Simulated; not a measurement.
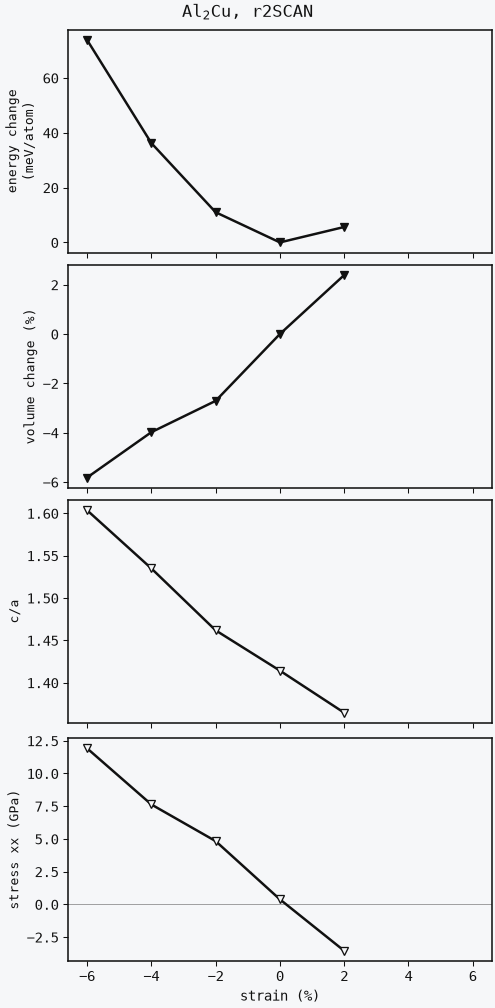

The plot gives the computed energy change, volume change, c/a and stress xx against strain for Al₂Cu, space group Fm-3m (No. 225).

Cell as given: a = 4.055 Å, b = 4.055 Å, c = 5.734 Å, α = 90.00°, β = 90.00°, γ = 90.00°; 6 atoms.

Calculation: energy, stress and cell of a relaxed crystal along a series of strains, atoms and what the cell freedom names relaxed within the symmetry; stress is positive in compression; plane waves with PAW datasets, Γ-centred k mesh; energies extrapolated to zero smearing. Level: r2SCAN, no spin polarisation.

wave cutoff 500 eV; k mesh 10×10×6; occupations Gaussian; smearing width 0.1 eV; strain kind biaxial in the ab plane; cell freedom length and tilt of c free.

The stress yy equals the stress xx.

The points at strain 4 % and 6 % are left out of the plot. What values does the calculation give there?

| strain (%) | energy change (meV/atom) | volume change (%) | c/a | stress xx (GPa) |
| --- | --- | --- | --- | --- |
| 4 | 27.09 | 5.38 | 1.3248 | −7.12 |
| 6 | 62.01 | 8.57 | 1.2891 | −10.14 |

Note: given cell holds a small stress on this mesh.

Wall times with 6 atoms in the input: r2SCAN single point, 27 s on one thread of Intel Xeon at 2.7 GHz; r2SCAN cell relaxation (6 runs), 3 to 4.6 min each on one thread of Intel Xeon at 2.5 GHz (Skylake/Cascade Lake). Each time covers all that its run computed. The hosts were shared, and the program was a development build.
